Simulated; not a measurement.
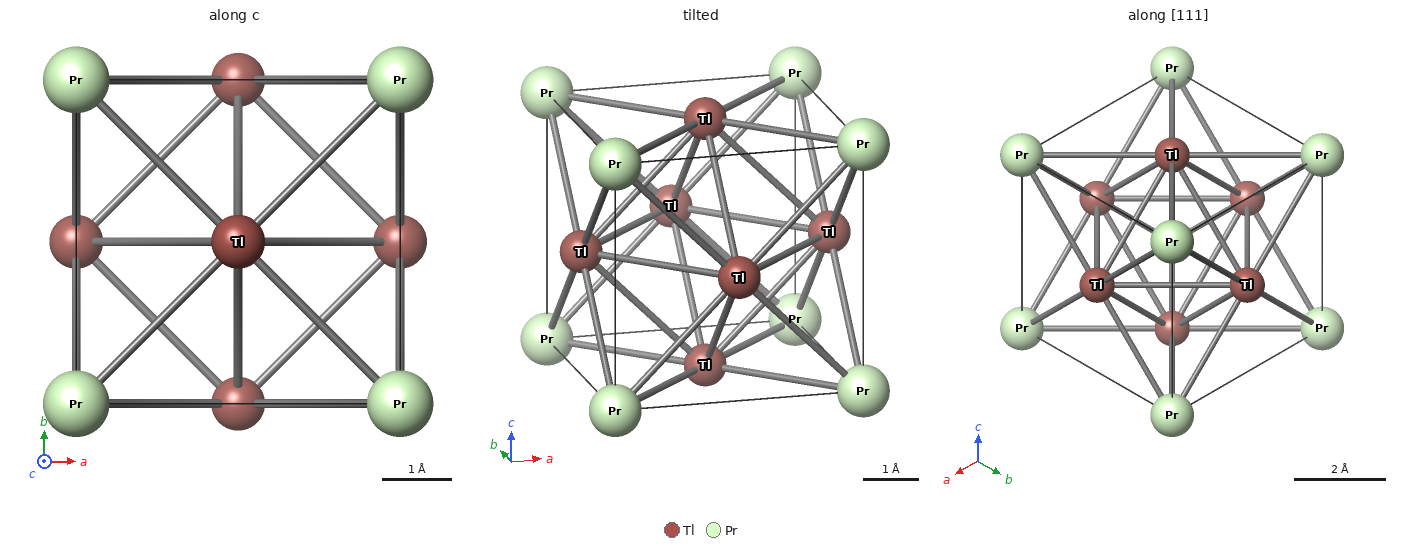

Crystal structure, ball-and-stick style, seen along the c axis, slightly off an axis and along [111]. The frame is the conventional unit cell; atoms at its boundary are shown with their periodic copies. Cell: a = 4.715 Å, b = 4.715 Å, c = 4.715 Å, α = 90.00°, β = 90.00°, γ = 90.00°.

- Composition: PrTl3.
- It belongs to space group Pm-3m (No. 221) and has a primitive cubic lattice.
- The prototype is Cu₃Au (L1₂) type.
- It has 4 atoms to the cell (1 Pr, 3 Tl).
- Each Tl atom is coordinated by eight Tl and four Pr in a cuboctahedral arrangement (about 3.3 Å to Tl, 3.3 Å to Pr). Pr is coordinated by twelve Tl in a cuboctahedral arrangement at about 3.3 Å.
- The bonds build a three-dimensional framework.

Provenance: a structure as deposited in the Crystallography Open Database, scaled to 97.7 % of the listed volume; not relaxed. It was run through an electronic-structure code as a DFT input.

At this level of theory the cell isn't at rest (compressed, at 5 GPa), so its distances can differ from those at equilibrium, the more so the softer the solid.

Timing: the run behind this (8 atoms in its input) took 8.2 min (wall time) on one thread (processor not recorded). The program was a development build.
